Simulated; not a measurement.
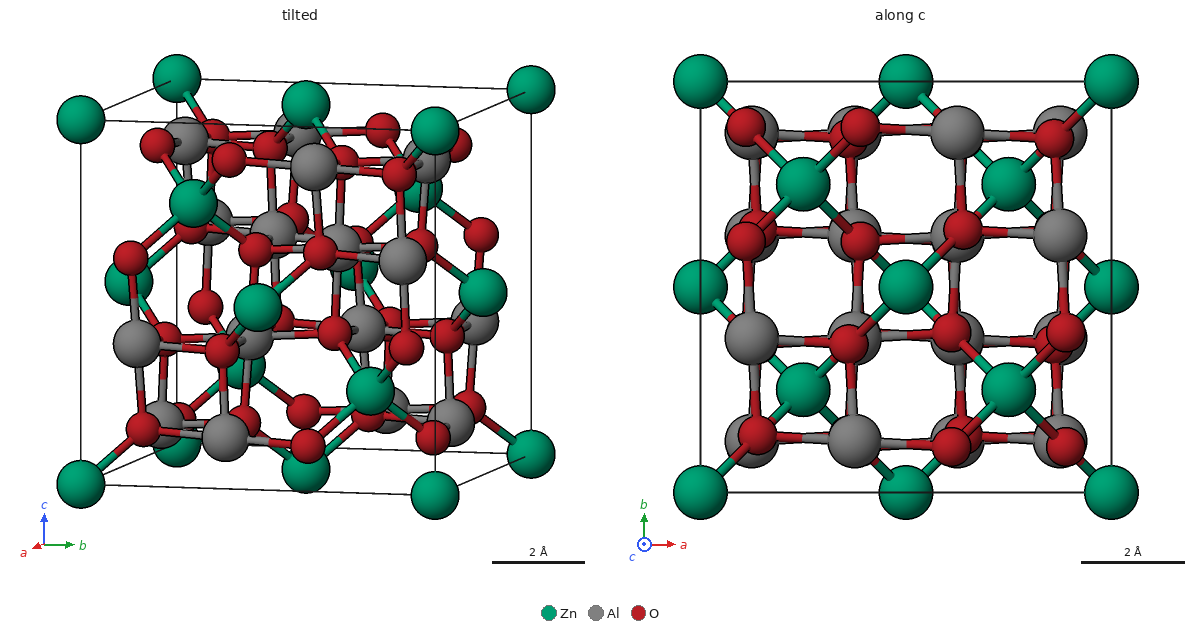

The figure gives a ball-and-stick picture of the atoms, viewed slightly off an axis and along the c axis. The wireframe shows the conventional unit cell. Cell: a = 8.03 Å, b = 8.03 Å, c = 8.03 Å, α = 90.00°, β = 90.00°, γ = 90.00°.

Shown is a structure as deposited in the Crystallography Open Database, scaled to 97.9 % of the listed volume, as it stood before any relaxation. It was run through an electronic-structure code as a DFT input.

Question: Explain the picture.

Answer: Its composition is Al2ZnO4. It belongs to space group Fd-3m (No. 227) and has a face-centred cubic lattice. Its structure type: spinel. The cell comprises 8 formula units: 16 Al, 8 Zn, 32 O. About every Zn there are four O in a tetrahedral arrangement at about 1.9 Å. The Al atoms are each bonded to six O in a distorted octahedral arrangement at about 1.9 Å. Each O has three Al and one Zn in a distorted tetrahedral arrangement (about 1.9 Å to Al, 1.9 Å to Zn). The bonds build a three-dimensional framework.

Method used: DFT, PAW plane waves, r2SCAN. It ran with plane waves up to 500 eV, k-points about 0.23 Å⁻¹ apart, cold smearing of 0.052 eV, no spin polarisation.

Question: What is the electronic character?

Answer: An insulator at this level, with a gap of 4.91 eV on the k-mesh.

Question: Predict the Bader charges.

Answer: Al +2.59 e; Zn +1.34 e; O -1.63 e.

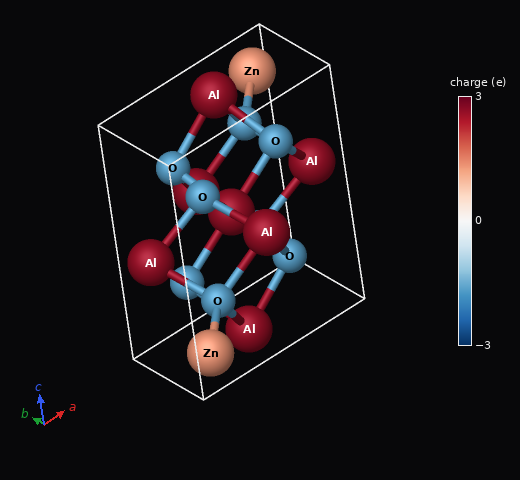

The atoms coloured by those charges. The run's cell of 14 atoms is drawn, so axes and origin can differ from the first picture.

Question: Is the structure in equilibrium?

Answer: No. The largest force is 0.07 eV/Å, on O. The pressure is 4.2 GPa, so the cell would expand.

The run behind this (14 atoms in its input) took 2.9 min (wall time) on one thread (processor not recorded). The program was a development build.
